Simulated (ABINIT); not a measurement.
# Geometry relaxation of ZrS (part 3 of 3)

The same run, continued: ZrS (2 atoms in the cell); Kohn-Sham DFT of a periodic cell, PBEsol, JTH PAW PBE v2.0, no spin polarisation (ABINIT 10.8.3); cutoff 544.23 eV, 7×7×7 k-mesh, fermi-dirac of 0.05 eV. The structure derives from an entry of the Crystallography Open Database.

Geometry of the input (Å; fractional positions):
```
0.0000  2.6250  2.6250
2.6250  0.0000  2.6250
2.6250  2.6250  0.0000
Zr 0.0000  0.0000  0.0000
S  0.5000  0.5000  0.5000
```

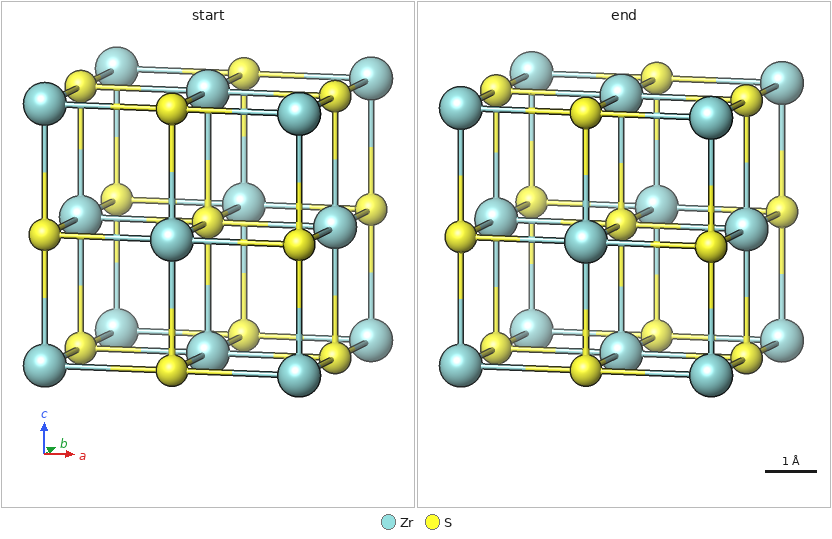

**Figure 1.** Before (left) and after (right) the relaxation, at one scale (ball-and-stick view of the cell 4 times as large as that of the calculation, set on its symmetry axes, seen slightly off an axis). After 4 geometry steps the energy has fallen by 17.4 meV per atom. All forces vanish by symmetry, so only the cell relaxes. No atom moves by more than 0.005 Å relative to the cell. The drawn cell changes as follows: a = b = c 5.250 → 5.167 Å (−1.6 %); the volume changes by −4.6 %. Among the contacts that change: Zr1–S2 2.625 → 2.584 Å. The space group stays Fm-3m (No. 225). (Atoms are counted from 1 in the order of the input.)

## Summary

```tsv
quantity	value
outcome	converged
space group (tolerance 0.01 Å)	Fm-3m (225)
electrons treated	18
free energy	−1576.0957 eV
Fermi energy	13.005 eV
gap on the k-point mesh	none (metallic)
pressure	0.00 GPa
final volume	34.49 Å³
largest force (length of the vector) at the end	under 0.001 eV/Å
final cell	a = 3.654 Å, b = 3.654 Å, c = 3.654 Å, α = 60.00°, β = 60.00°, γ = 60.00°
hardware	1 thread of Intel Xeon @ 2.50GHz (Skylake/Cascade Lake), 32 GiB of memory available, shared host
wall time	2.4 min
peak memory	0.13 GiB
```
